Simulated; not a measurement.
Take the following structure.

```xyz
4
Lattice="3.7160 0.0000 0.0000 0.0000 3.7160 0.0000 0.0000 0.0000 4.3691" Properties=species:S:1:pos:R:3 pbc="T T T"
Sn    0.0000    1.8580    1.1608
Sn    1.8580    0.0000    3.2082
O     0.0000    0.0000    0.0000
O     1.8580    1.8580    0.0000
```

Q: Say what kind of structure these coordinates give.

A: The formula is SnO. The symmetry is that of P4/nmm (No. 129), on a primitive tetragonal lattice. Cell content 2 Sn, 2 O; Z = 2. The neighbours of Sn are four O at 2.19 Å. O is surrounded by four Sn in a distorted tetrahedral arrangement at 2.19 Å. The bonds build SnO layers parallel to (001).

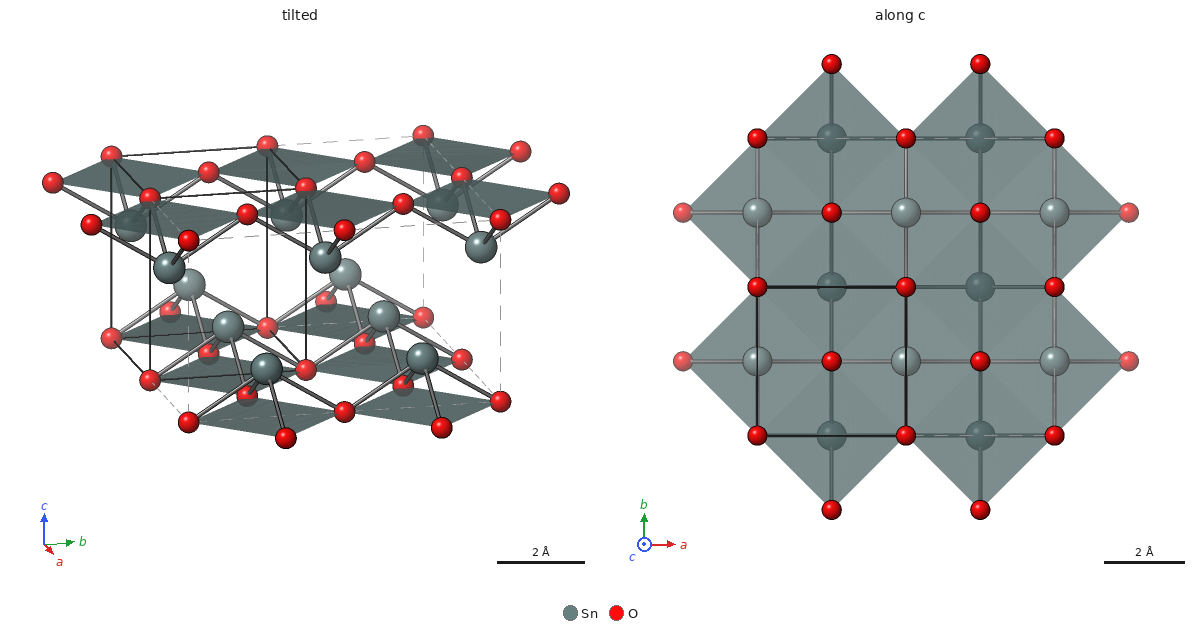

View slightly off an axis and along the c axis, drawn as a polyhedral model. The drawing covers 2×2×1 cells, and the solid lines enclose one conventional unit cell. Some atoms of the next cells are drawn as well. Colours: tin teal, oxygen red.

Source of the structure: a structure as deposited in the Crystallography Open Database. The cell was then strained or its atoms displaced on purpose. It went into a calculation with the program.

The PBEsol phonon run behind this took 2.2 min on one thread of Intel Xeon Platinum 8488C (Sapphire Rapids), with a peak memory of 1.7 GiB. Command: `dft run input.yaml --threads 1 --pin off --max-ram 3072MiB --backend cpu --events-out ev --progress --plain --runs-dir out`. The host was shared, and the program was a development build.
